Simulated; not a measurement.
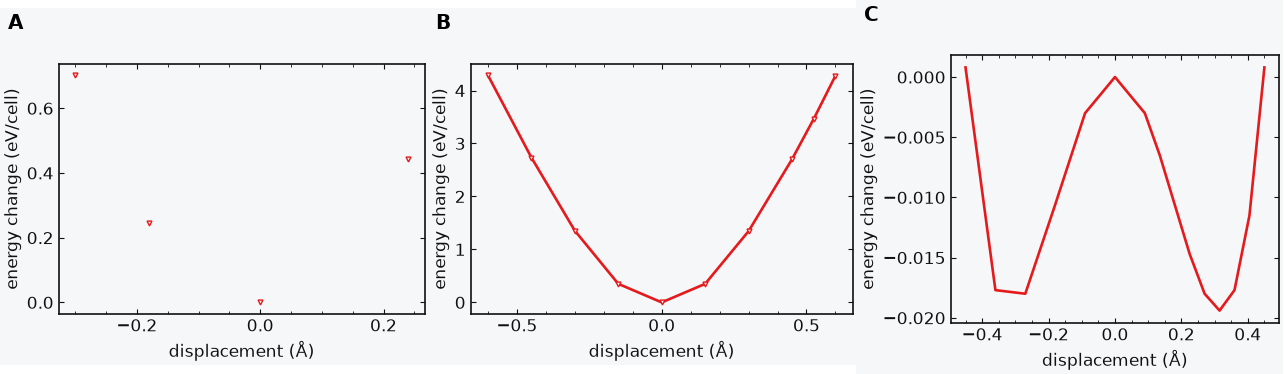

Each panel shows the energy change against displacement for one of these solids: Ir, Fm-3m (No. 225), 14.0 Å³/atom, direction [0.0, 1.0, 0.0], moved atom 1; MoS₂, P-6m2 (No. 187), 26.6 Å³/atom, direction [0.0, 0.0, 1.0], moved atom 2; ZrPbO₃, Pm-3m (No. 221), 14.2 Å³/atom, direction [0.57735, 0.57735, 0.57735], moved atom 2.

Computed with an electronic-structure code: one atom of a crystal moved along a line, all else fixed, by plane-wave density functional theory with PAW datasets, free energies less that of the undisturbed cell, pressure positive in compression; scalar-relativistic. Level: PBEsol, no spin polarisation.

Question: Which panel belongs to which solid?

Answer: A is Ir (energy change from 0.0000 eV/cell to 0.7019 eV/cell); B is MoS₂ (energy change from 0.00 eV/cell to 4.29 eV/cell); C is ZrPbO₃ (energy change from −0.0194 eV/cell to 0.0008 eV/cell).

For MoS₂, limits of the calculation: gap closes along the scan on a mesh chosen for the insulator.

Run times: 24 of the runs behind this (PBEsol single point; inputs of 5 to 9 atoms) took 6.5 s to 6.3 min of wall time each (median 22 s), on 1 to 2 threads of Intel Xeon at 2.5 GHz (Skylake/Cascade Lake). The hosts were shared, so the times are rough. The program was a development build.
